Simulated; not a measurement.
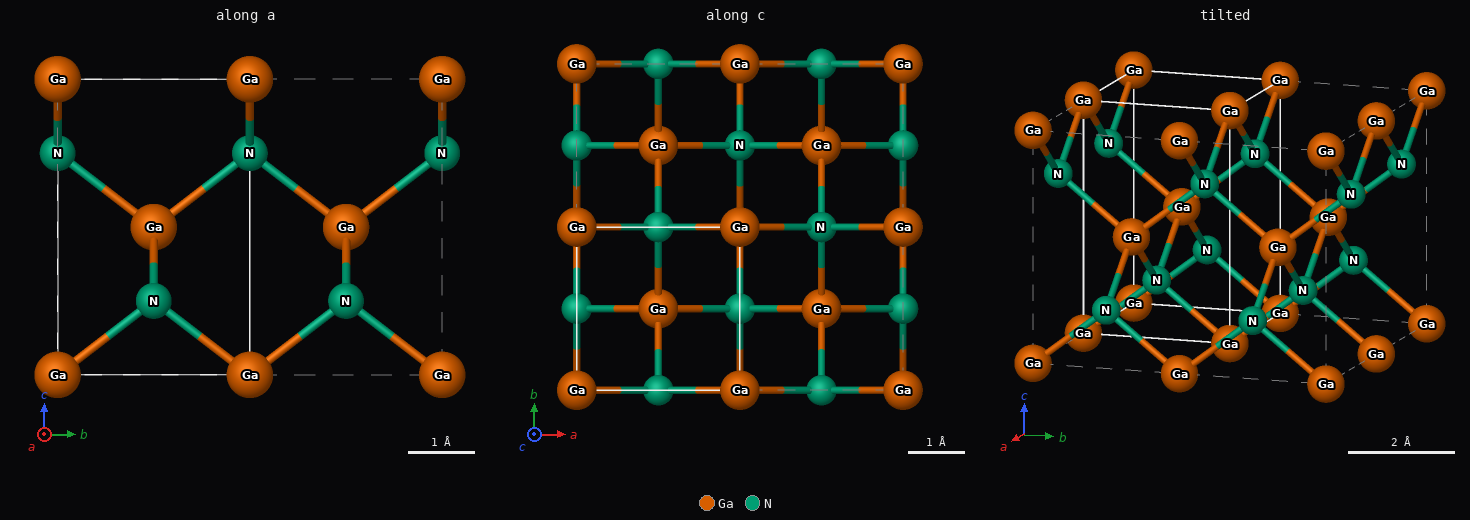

The figure gives a ball-and-stick picture of the atoms, viewed along the a axis, along the c axis and slightly off an axis. The drawing covers 2×2×1 cells, and the solid lines enclose one conventional unit cell. Cell: a = 2.932 Å, b = 2.932 Å, c = 4.507 Å, α = 90.00°, β = 90.00°, γ = 90.00°.

This is GaN. Space group I-4m2 (No. 119), lattice body-centred tetragonal. Atoms per cell: 4 (2 Ga, 2 N). About every Ga there are four N in a tetrahedral arrangement at about 1.8 Å. The N atoms are each bonded to four Ga in a tetrahedral arrangement at about 1.8 Å. The bonds build a three-dimensional framework.

The model was built from a structure listed in the Materials Project. The cell was then strained or its atoms displaced on purpose. It was run through an electronic-structure code as a DFT input.

At this level of theory the run's own cell isn't at rest (compressed, at 50 GPa), so its distances can differ from those at equilibrium, the more so the softer the solid.

The PBE single point behind this (2 atoms in its input) took 2.6 s (wall time) on one thread of Intel Xeon Platinum 8375C (Ice Lake), with a peak memory of 0.36 GiB. The host was shared, and the program was a development build.
